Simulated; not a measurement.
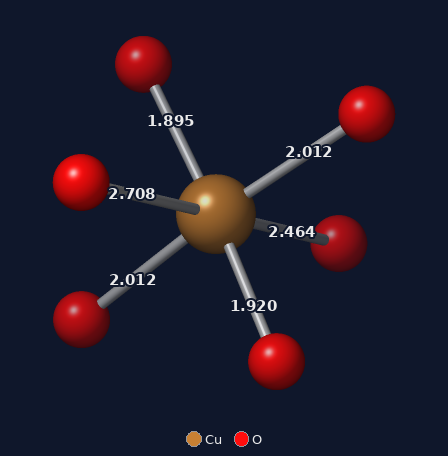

The surroundings of site Cu1 (at 0.500, 0.836, 0.824) in MgCu₂O₃ (Pmmn, No. 59), with bond lengths in Å.

Source of the atomic positions: the geometry relaxed (final pressure about 5 GPa) with the program, DFT, PAW plane waves, r2scan.

```
Mg Cu O
1.0
     4.01150    0.00000    0.00000
     0.00000    9.17526    0.00000
     0.00000    0.00000    3.10082
Mg Cu O
2 4 6
Direct
  0.00000 0.00000 0.36239
  0.50000 0.50000 0.63761
  0.50000 0.83584 0.82384
  0.50000 0.16416 0.82384
  0.00000 0.66416 0.17616
  0.00000 0.33584 0.17616
  0.50000 0.00000 0.45291
  0.00000 0.50000 0.54709
  0.00000 0.84523 0.86576
  0.00000 0.15477 0.86576
  0.50000 0.65477 0.13424
  0.50000 0.34523 0.13424
```

Bond valence s = exp((R0 − d)/b), R0 fitted to published crystal structures with b = 0.37 Å; R0 in Å: Cu+–O 1.566; Cu2+–O 1.664.

### Which oxidation state of Cu do these bonds support?

With the Cu+ parameters the computed sum is 1 × 0.411 + 1 × 0.384 + 2 × 0.300 + 1 × 0.088 + 1 × 0.046 = 1.53. With the Cu2+ parameters the computed sum is 1 × 0.536 + 1 × 0.501 + 2 × 0.390 + 1 × 0.115 + 1 × 0.060 = 1.99. The sum matches its own assumption best for Cu2+, which also balances the formula's charge.

Further R0 (Å): Mg2+–O 1.677.

### And over the whole structure?

```
site              x, y, z  formal valence  bond-valence sum  difference
 Mg1  0.000, 0.000, 0.362              +2              2.09        0.09
 Cu1  0.500, 0.836, 0.824              +2              2.04        0.04
  O1  0.500, 0.000, 0.453              −2              2.12        0.12
  O2  0.000, 0.845, 0.866              −2              2.02        0.02
```

These sums include all anions within 5 Å. The global instability index (root mean square of the differences over all atoms) is 0.07 v.u.: little strain.

The run behind this (12 atoms in its input) took 6.4 min of wall time on 2 threads (processor not recorded). Command: `dft run input.yaml --threads 2 --pin off --max-ram 2560MiB --backend cpu --events-out ev --progress --plain --runs-dir out`. The program was a development build.
